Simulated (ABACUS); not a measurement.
## Electronic-structure run of SnO (part 2 of 2)

Continued. System: SnO (P4/nmm, 4 atoms in the cell). Method: Kohn-Sham DFT of a periodic cell, r2SCAN, SG15 ONCV 1.2 PBE, no spin polarisation (ABACUS 3.10.1); cutoff 1319.75 eV, 4×4×4 k-mesh, fermi-dirac of 0.05 eV. The structure derives from a Materials Project entry.

Geometry of the input (Å; fractional positions):
```
3.8137  0.0000  0.0000
0.0000  3.8137  0.0000
0.0000  0.0000  4.8869
Sn 0.5000  0.0000  0.7646
Sn 0.0000  0.5000  0.2354
O  0.0000  0.0000  0.0000
O  0.5000  0.5000  0.0000
```

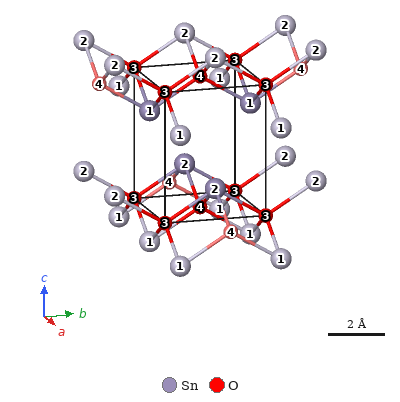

*The input geometry (ball-and-stick view of the cell of the calculation, seen slightly off an axis; neighbours outside the cell are drawn fainter; atoms are numbered from 1 in the order of the input). An atom can appear more than once, as a periodic image.*

**The program's output, continued**
```
 PW ALGORITHM --------------- ION=   1  ELEC=   3--------------------------------

 Density error is 0.0222073693768
                          Error Threshold = 0.00243986607897
----------------------------------------------------------
     Energy           Rydberg                 eV
----------------------------------------------------------
 E_KohnSham     -303.8190441947      -4133.6701619615
 E_Harris       -302.3508001796      -4113.6936773017
 E_Fermi        0.8044062019         10.9445078519
----------------------------------------------------------

 PW ALGORITHM --------------- ION=   1  ELEC=   4--------------------------------

 Density error is 0.00105596774101
                          Error Threshold = 5.55184234421e-05
----------------------------------------------------------
     Energy           Rydberg                 eV
----------------------------------------------------------
 E_KohnSham     -303.8262012706      -4133.7675389748
 E_Harris       -303.8347327509      -4133.8836157201
 E_Fermi        0.8128200569         11.0589842225
----------------------------------------------------------

 PW ALGORITHM --------------- ION=   1  ELEC=   5--------------------------------

 Density error is 0.000245613887637
                          Error Threshold = 2.63991935253e-06
----------------------------------------------------------
     Energy           Rydberg                 eV
----------------------------------------------------------
 E_KohnSham     -303.8265604254      -4133.7724255268
 E_Harris       -303.9664654052      -4135.6759304309
 E_Fermi        0.8159377325         11.1014023757
----------------------------------------------------------

 PW ALGORITHM --------------- ION=   1  ELEC=   6--------------------------------

 Density error is 7.18669262982e-06
                          Error Threshold = 6.14034719091e-07
----------------------------------------------------------
     Energy           Rydberg                 eV
----------------------------------------------------------
 E_KohnSham     -303.8266131914      -4133.7731434450
 E_Harris       -303.8152344967      -4133.6183283610
 E_Fermi        0.8148638216         11.0867910684
----------------------------------------------------------

 PW ALGORITHM --------------- ION=   1  ELEC=   7--------------------------------

 Density error is 6.29770991519e-07
                          Error Threshold = 1.79667315746e-08
----------------------------------------------------------
     Energy           Rydberg                 eV
----------------------------------------------------------
 E_KohnSham     -303.8266143945      -4133.7731598144
 E_Harris       -303.8210515030      -4133.6974727917
 E_Fermi        0.8149877610         11.0884773500
----------------------------------------------------------

 PW ALGORITHM --------------- ION=   1  ELEC=   8--------------------------------

 Density error is 1.05328451506e-08
                          Error Threshold = 1.5744274788e-09
----------------------------------------------------------
     Energy           Rydberg                 eV
----------------------------------------------------------
 E_KohnSham     -303.8266145416      -4133.7731618150
 E_Harris       -303.8275993054      -4133.7865602139
 E_Fermi        0.8150364287         11.0891395076
----------------------------------------------------------

 PW ALGORITHM --------------- ION=   1  ELEC=   9--------------------------------

 Density error is 1.2370323186e-09
                          Error Threshold = 2.63321128766e-11
----------------------------------------------------------
     Energy           Rydberg                 eV
----------------------------------------------------------
 E_KohnSham     -303.8266145469      -4133.7731618870
 E_KS(sigma->0) -303.8266101819      -4133.7731024982
 E_Harris       -303.8263958632      -4133.7701865434
 E_band         -10.8712968688       -147.9115820652
 E_one_elec     -102.0552438189      -1388.5328267157
 E_Hartree      74.5611105695        1014.4559529534
 E_xc           -42.2129423178       -574.3365448677
 E_Ewald        -234.1195302497      -3185.3596244793
 E_entropy(-TS) -0.0000087300        -0.0001187777
 E_descf        0.0000000000         0.0000000000
 E_exx          0.0000000000         0.0000000000
 E_Fermi        0.8150306513         11.0890609018
----------------------------------------------------------

 charge density convergence is achieved
 final etot is -4133.7731619 eV
 EFERMI = 11.089060902 eV
The vacuum level is 12.610441082 eV

 STATE ENERGY(eV) AND OCCUPATIONS    NSPIN == 1
 1/18 kpoint (Cartesian) = 0.0000 0.0000 0.0000 (1930 pws)
       1       -11.1658      0.0312500
       2       -10.5824      0.0312500
       3       -10.4174      0.0312500
       4       -10.4174      0.0312500
       5       -10.4148      0.0312500
       6       -10.3661      0.0312500
       7       -10.3643      0.0312500
       8       -10.3068      0.0312500
       9       -10.2750      0.0312500
      10       -10.2750      0.0312500
      11       -10.1727      0.0312500
      12       -7.55554      0.0312500
      13        3.03154      0.0312500
      14        4.01807      0.0312500
      15        4.62114      0.0312500
      16        4.62114      0.0312500
      17        7.45363      0.0312500
      18        7.72790      0.0312500
      19        7.72790      0.0312500
      20        10.8324      0.0310669
      21        13.1942    1.62264e-20
      22        15.5734    3.50348e-41
      23        16.0336    3.52819e-45
      24        16.0336    3.52819e-45
      25        16.9510    3.79121e-53
      26        16.9510    3.79121e-53
      27        18.2272    3.11530e-64
      28        19.0980    8.50713e-72
      29        22.0824        0.00000
      30        24.5829        0.00000

 2/18 kpoint (Cartesian) = 0.065553 0.0000 0.0000 (1947 pws)
       1       -11.1476       0.125000
       2       -10.8661       0.125000
       3       -10.4032       0.125000
       4       -10.4026       0.125000
       5       -10.3848       0.125000
       6       -10.3720       0.125000
       7       -10.3394       0.125000
       8       -10.3174       0.125000
       9       -10.2889       0.125000
      10       -10.2822       0.125000
      11       -9.59295       0.125000
      12       -7.83759       0.125000
      13        2.86873       0.125000
      14        3.97078       0.125000
      15        4.95022       0.125000
      16        5.02537       0.125000
      17        6.78335       0.125000
      18        7.20842       0.125000
      19        7.35323       0.125000
      20        10.3442       0.125000
      21        14.0751    1.44767e-27
      22        14.5774    6.26932e-32
      23        16.0054    2.47661e-44
      24        16.4068    8.08426e-48
      25        16.6850    3.10048e-50
      26        17.2265    6.13368e-55
      27        18.8041    1.21669e-68
      28        22.1556        0.00000
      29        22.9235        0.00000
      30        23.2675        0.00000

 3/18 kpoint (Cartesian) = 0.13111 0.0000 0.0000 (1960 pws)
       1       -11.0761      0.0625000
       2       -11.0753      0.0625000
       3       -10.3813      0.0625000
       4       -10.3811      0.0625000
       5       -10.3755      0.0625000
       6       -10.3752      0.0625000
       7       -10.3171      0.0625000
       8       -10.3168      0.0625000
       9       -10.2934      0.0625000
      10       -10.2933      0.0625000
      11       -8.63997      0.0625000
      12       -8.63783      0.0625000
      13        3.19079      0.0625000
      14        3.19092      0.0625000
      15        5.89421      0.0625000
      16        5.89486      0.0625000
      17        6.06012      0.0625000
      18        6.06134      0.0625000
      19        8.18898      0.0625000
      20        8.18952      0.0625000
      21        14.3197    5.43624e-30
      22        14.3200    5.39336e-30
      23        17.1834    7.26109e-55
      24        17.1840    7.17738e-55
      25        17.2905    8.52321e-56
      26        17.2910    8.43534e-56
      27        20.1429    1.43098e-80
      28        20.1429    1.43071e-80
      29        23.0336        0.00000
      30        23.0337        0.00000

 4/18 kpoint (Cartesian) = 0.065553 0.065553 0.0000 (1944 pws)
       1       -11.1455       0.125000
       2       -10.9804       0.125000
       3       -10.4090       0.125000
       4       -10.3794       0.125000
       5       -10.3746       0.125000
       6       -10.3742       0.125000
       7       -10.3218       0.125000
       8       -10.3083       0.125000
       9       -10.2811       0.125000
      10       -10.2651       0.125000
      11       -9.24502       0.125000
      12       -7.99044       0.125000
      13        2.35215       0.125000
      14        3.36968       0.125000
      15        4.86908       0.125000
      16        6.20860       0.125000
      17        6.44871       0.125000
      18        6.77884       0.125000
      19        8.13800       0.125000
      20        10.0757       0.125000
      21        13.2841    1.07452e-20
      22        14.2789    2.45727e-29
      23        15.3992    4.56782e-39
      24        15.7974    1.58761e-42
      25        17.5871    4.52689e-58
      26        17.8956    9.46430e-61
      27        19.5863    1.95310e-75
      28        20.1515    2.40942e-80
      29        22.9826        0.00000
      30        24.6660        0.00000

 5/18 kpoint (Cartesian) = 0.13111 0.065553 0.0000 (1950 pws)
       1       -11.1125       0.125000
       2       -11.1119       0.125000
       3       -10.3811       0.125000
       4       -10.3811       0.125000
       5       -10.3733       0.125000
       6       -10.3731       0.125000
       7       -10.2827       0.125000
       8       -10.2827       0.125000
       9       -10.2803       0.125000
      10       -10.2798       0.125000
      11       -8.53015       0.125000
      12       -8.52799       0.125000
      13        2.32639       0.125000
      14        2.32640       0.125000
      15        5.62216       0.125000
      16        5.62260       0.125000
      17        7.39074       0.125000
      18        7.39143       0.125000
      19        8.45261       0.125000
      20        8.45325       0.125000
      21        13.0602    9.45945e-19
      22        13.0605    9.39733e-19
      23        16.1297    2.06342e-45
      24        16.1298    2.05804e-45
      25        18.3569    9.32481e-65
      26        18.3571    9.28430e-65
      27        19.2155    3.24684e-72
      28        19.2156    3.24183e-72
      29        23.8568        0.00000
      30        23.8575        0.00000

 6/18 kpoint (Cartesian) = 0.13111 0.13111 0.0000 (1937 pws)
       1       -11.1519      0.0312500
       2       -11.1513      0.0312500
       3       -10.3929      0.0312500
       4       -10.3929      0.0312500
       5       -10.3423      0.0312500
       6       -10.3423      0.0312500
       7       -10.2713      0.0312500
       8       -10.2713      0.0312500
       9       -10.2558      0.0312500
      10       -10.2553      0.0312500
      11       -8.41636      0.0312500
      12       -8.41416      0.0312500
      13        1.64048      0.0312500
      14        1.64048      0.0312500
      15        5.72037      0.0312500
      16        5.72097      0.0312500
      17        8.42417      0.0312500
      18        8.42417      0.0312500
      19        8.82014      0.0312500
      20        8.82014      0.0312500
      21        11.3803    9.20041e-05
      22        11.3808    9.11509e-05
      23        15.8352    1.86411e-43
      24        15.8352    1.86411e-43
      25        18.5248    8.11391e-67
      26        18.5249    8.09062e-67
      27        19.6517    1.32058e-76
      28        19.6517    1.32058e-76
      29        22.4837        0.00000
      30        22.4844        0.00000

[... levels at 12 further k points ...]

------------------------------------------------------------------------------------------
 TOTAL-FORCE (eV/Angstrom)
------------------------------------------------------------------------------------------
                       Sn1         0.0000000000         0.0000000000         0.2435999307
                       Sn2         0.0000000000         0.0000000000        -0.2435999307
                        O1         0.0000000000         0.0000000000         0.0000000000
                        O2         0.0000000000         0.0000000000         0.0000000000
------------------------------------------------------------------------------------------

----------------------------------------------------------------
 TOTAL-STRESS (KBAR)
----------------------------------------------------------------
        -5.1778783010         0.0000000000         0.0000000000
         0.0000000000        -5.1778783010         0.0000000000
         0.0000000000         0.0000000000        -8.3938162967
----------------------------------------------------------------
 TOTAL-PRESSURE: -6.249858 KBAR

 --------------------------------------------
 !FINAL_ETOT_IS -4133.7731618870229795 eV
 --------------------------------------------
```

**Standard output**
```
ABACUS v3.10.1

               Atomic-orbital Based Ab-initio Computation at UStc

 dft_functional readin is: MGGA_X_R2SCAN+MGGA_C_R2SCAN
 dft_functional in pseudopot file is: PBE
 Please make sure this is what you need
 dft_functional readin is: MGGA_X_R2SCAN+MGGA_C_R2SCAN
 dft_functional in pseudopot file is: PBE
 Please make sure this is what you need

%%%%%%%%%%%%%%%%%%%%%%%%%%%%%%%%%%%%%%%%%%%%%%%%%%%%%%%%%%%%%%%%%%%%%%%%%%%%%%%%%%%%%%%%%%%%%%%%%%%%%%%%%
 Warning: the number of valence electrons in pseudopotential > 4 for Sn: [Kr] 4d10 5s2 5p2
 Pseudopotentials with additional electrons can yield (more) accurate outcomes, but may be less efficient.
 If you're confident that your chosen pseudopotential is appropriate, you can safely ignore this warning.
%%%%%%%%%%%%%%%%%%%%%%%%%%%%%%%%%%%%%%%%%%%%%%%%%%%%%%%%%%%%%%%%%%%%%%%%%%%%%%%%%%%%%%%%%%%%%%%%%%%%%%%%%

 UNIFORM GRID DIM        : 45 * 45 * 60
 UNIFORM GRID DIM(BIG)   : 45 * 45 * 60
func,idMGGA_X_R2SCAN 497
func,idMGGA_C_R2SCAN 498
 ---------------------------------------------------------
 Self-consistent calculations for electrons
 ---------------------------------------------------------
 SPIN    KPOINTS         PROCESSORS  THREADS
 1       18              4           4
 ---------------------------------------------------------
 Use plane wave basis
 ---------------------------------------------------------
 ELEMENT NATOM       XC
 Sn      2
 O       2
 ---------------------------------------------------------
 Initial plane wave basis and FFT box
 ---------------------------------------------------------
 -------------------------------------------
 SELF-CONSISTENT :
 -------------------------------------------
 START CHARGE      : atomic
 ITER       ETOT/eV          EDIFF/eV         DRHO         DKIN
 DA1     -4.12706237e+03   0.00000000e+00   9.7595e-01   5.3965e-01
 DA2     -4.13043100e+03  -3.36862135e+00   9.9127e-01   5.0029e-01
 DA3     -4.13367016e+03  -3.23916681e+00   2.2207e-02   9.0831e-02
 DA4     -4.13376754e+03  -9.73770133e-02   1.0560e-03   3.1301e-02
 DA5     -4.13377243e+03  -4.88655199e-03   2.4561e-04   4.6175e-03
 DA6     -4.13377314e+03  -7.17918153e-04   7.1867e-06   1.4193e-03
 DA7     -4.13377316e+03  -1.63694336e-05   6.2977e-07   2.5177e-04
 DA8     -4.13377316e+03  -2.00054700e-06   1.0533e-08   2.7424e-05
 DA9     -4.13377316e+03  -7.20556086e-08   1.2370e-09   2.7436e-05
----------------------------------------------------------------
 TOTAL-STRESS (KBAR)
----------------------------------------------------------------
        -5.1778783010         0.0000000000         0.0000000000
         0.0000000000        -5.1778783010         0.0000000000
         0.0000000000         0.0000000000        -8.3938162967
----------------------------------------------------------------
 TOTAL-PRESSURE: -6.249858 KBAR
```

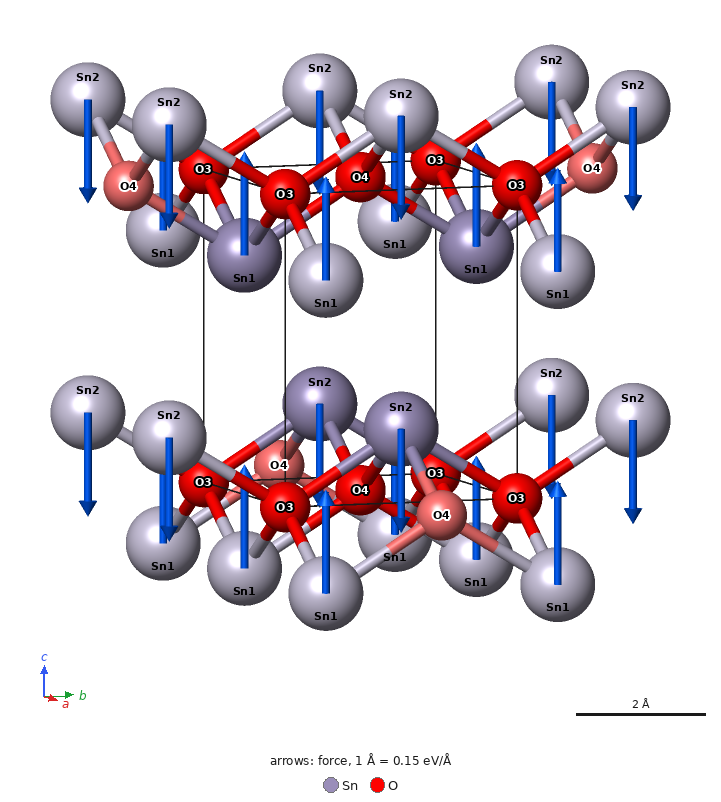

*Forces on the atoms as blue arrows (ball-and-stick view of the cell of the calculation, seen slightly off an axis; neighbours outside the cell are drawn fainter; atoms are numbered from 1 in the order of the input).*

The largest act on Sn1, Sn2 (0.24 eV/Å). The geometry is not a stationary point of this energy.
